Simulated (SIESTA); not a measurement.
## CaC2: 7 runs along one coordinate

System: CaC2 (I4/mmm, 3 atoms in the cell).
Method: Kohn-Sham DFT of a periodic cell, LDA, PseudoDojo 0.4 standard, converted to PSML, no spin polarisation (SIESTA 5.4.2).

The 7 runs differ only in the geometry, by an even scaling of the cell at fixed fractional positions. The structure derives from a Materials Project entry.

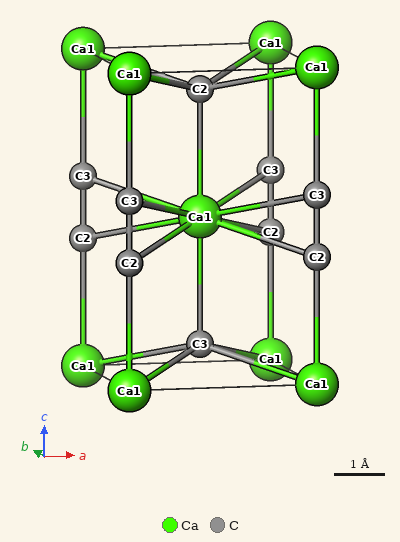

Figure 1. The structure of run 4 (ball-and-stick view of the cell 2 times as large as that of the calculation, set on its symmetry axes, seen slightly off an axis; atoms are numbered from 1 in the order of the input). An atom can appear more than once, as a periodic image.

### Input of run 4
```
SystemName                      CaC2
SystemLabel                     CaC2
NumberOfSpecies                 2
NumberOfAtoms                   3
%block ChemicalSpeciesLabel
  1  20 Ca
  2   6 C
%endblock ChemicalSpeciesLabel

LatticeConstant                 1.0 Ang
%block LatticeVectors
    -1.9342985994     1.9342985994     3.2021112425
     1.9342985994    -1.9342985994     3.2021112425
     1.9342985994     1.9342985994    -3.2021112425
%endblock LatticeVectors
AtomicCoordinatesFormat         Fractional
%block AtomicCoordinatesAndAtomicSpecies
     0.0000000000     0.0000000000     0.0000000000  1  Ca
     0.4021072800     0.4021072800     0.0000000000  2  C
     0.5978927200     0.5978927200     0.0000000000  2  C
%endblock AtomicCoordinatesAndAtomicSpecies

%block kgrid.MonkhorstPack
   10   0   0  0.0
    0  10   0  0.0
    0   0  10  0.0
%endblock kgrid.MonkhorstPack
XC.Functional                   LDA
XC.Authors                      PW92
PAO.BasisSize                   DZP
PAO.EnergyShift                 0.003 Ry
Mesh.Cutoff                     800 Ry
OccupationFunction              FD
ElectronicTemperature           0.05 eV
MaxSCFIterations                120
SCF.MustConverge                false
SCF.Mixer.Method                Pulay
SCF.Mixer.Weight                0.25
SCF.Mixer.History               8
SCF.DM.Tolerance                5.0e-05
SCF.H.Tolerance                 1.0e-03 eV
WriteForces                     true
Charge.Mulliken                 end
%block PAO.Basis
  Ca 5
  n=3 0 2
    3.561 0.000
  n=4 0 2
    9.500 0.000
  n=3 1 2
    4.098 0.000
  n=4 1 1
    9.500
  n=3 2 1
    7.000
%endblock PAO.Basis
```

Command:
```bash
siesta < CaC2.fdf > CaC2.out 2>&1
```

Run 3 differs from it as follows:
```diff
-    -1.9342985994     1.9342985994     3.2021112425
-     1.9342985994    -1.9342985994     3.2021112425
-     1.9342985994     1.9342985994    -3.2021112425
+    -1.9213163384     1.9213163384     3.1806199155
+     1.9213163384    -1.9213163384     3.1806199155
+     1.9213163384     1.9213163384    -3.1806199155
```

### Results, with one run withheld

```tsv
run	volume per atom (Å³)	free energy per atom, from the lowest run given (meV)	pressure (GPa)	gap on the mesh (eV)
1	15.016	14.11	5.79	1.08
2	15.335	4.99	3.40	1.13
3	15.655	?	?	?
4	15.974	0.00	−0.76	1.22
5	16.294	3.35	−2.56	1.25
6	16.613	10.13	−4.21	1.29
7	16.933	20.05	−5.70	1.32
```

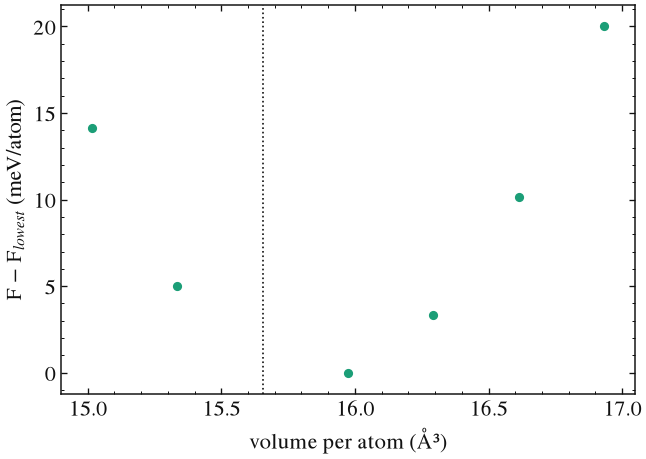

Figure 2. Free energy per atom of the runs given; the dotted line marks run 3.

Estimate the energy of run 3 from the others.

A cubic polynomial in V^(−2/3) (the Birch–Murnaghan form), fitted to the 6 runs given, misses them by under 0.01 meV per atom. With x = V^(−2/3) − 0.15747 Å⁻², it reads F = 0.1507 − 889.57 x + 4.3245e+05 x² − 3.9365e+05 x³ (meV per atom). At run 3 it gives 0.42 meV per atom, and the run itself gives 0.42. The slope of the fit gives a pressure −dF/dV of 1.22 GPa there, and the run prints 1.22 GPa. The fit has its minimum at 15.847 Å³ per atom, where V d²F/dV² gives 97.4 GPa. Cell shape and fractional positions are held, so this is the stiffness under even scaling; the relaxed bulk modulus wasn't computed. The gap on the mesh goes, without turning, from 1.08 eV in run 1 to 1.32 eV in run 7; run 3 has 1.17 eV. These are gaps of this functional on this mesh, which can miss the band edges; they aren't the measured gap.

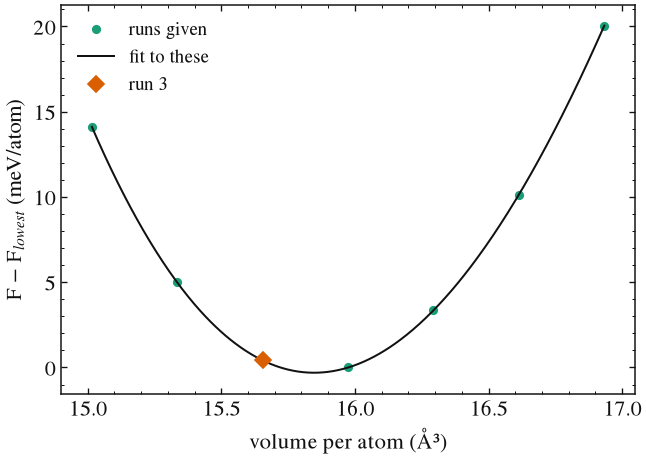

Figure 3. The fit and the withheld run.

### Some lines of the output (run 3)
```
[...]
outcell: Cell volume (Ang**3)        :     46.9645
stepf: Fermi-Dirac step function
siesta: Etot    =     -1377.588213
siesta: FreeEng =     -1377.588213
        iscf     Eharris(eV)        E_KS(eV)     FreeEng(eV)     dDmax    Ef(eV) dHmax(eV)
siesta: E_KS(eV) =            -1379.5503
siesta: E_KS - E_eggbox =     -1379.5503
siesta: Etot    =     -1379.550314
siesta: FreeEng =     -1379.550315
siesta:         Fermi =      -7.739300
siesta: Cell volume =         46.964480 Ang**3
    Orbital volume contribution        =           3.124957 eV
```

Notes: Points of doubt noted for this run: mulliken charges of long orbitals. With a small basis of atomic orbitals these values can differ much from converged plane-wave results.

Cost: 7 timed runs behind this (LDA single point; inputs of 3 atoms) took 3.1 to 3.9 min of wall time each (median 3.5 min), on one thread of AMD EPYC 7571. Launch command of the longest: `siesta CaC2.fdf > CaC2.out 2>&1`. The hosts were shared with other jobs.
